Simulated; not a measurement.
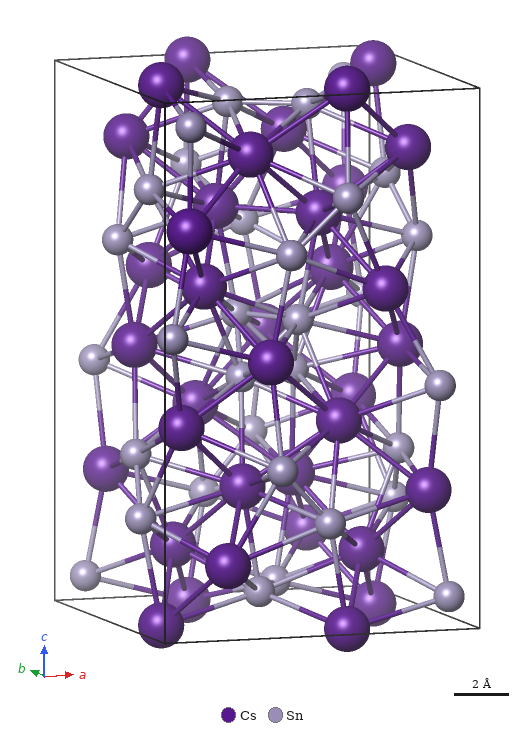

Shown here is a ball-and-stick view of the crystal, taken slightly off an axis. The frame is the conventional unit cell; atoms at its boundary are shown with their periodic copies.

Size of the cell: a = 12.360 Å, b = 12.360 Å, c = 20.198 Å, α = 90.00°, β = 90.00°, γ = 90.00°.

Sticks mark Cs–Cs up to 4.67 Å, Cs–Sn up to 4.56 Å, Sn–Sn up to 3.36 Å (cut-off distances).

The composition is CsSn.

### State the lattice type.

Body-centred tetragonal.

### Describe the environment of the Sn atoms.

Each Sn has seven Cs and three Sn (about 4.1 to 4.2 Å to Cs, 3.0 Å to Sn).

### How do the bonded atoms link up through the crystal?

With all bonds counted the structure is a three-dimensional framework. Leaving out the bonds to Cs, what remains is separate Sn4 groups.

Origin of the cell: a structure listed in the Materials Project. Relaxation method: DFT PBE, scalar-relativistic, plane waves, PAW.

The PBE cell relaxation behind this (32 atoms in its input) needed 5.7 min (wall time) on 4 threads of Intel Xeon 6975P-C (Granite Rapids), with a peak memory of 8.2 GiB. The host was shared, so the time is rough. The program was a development build.
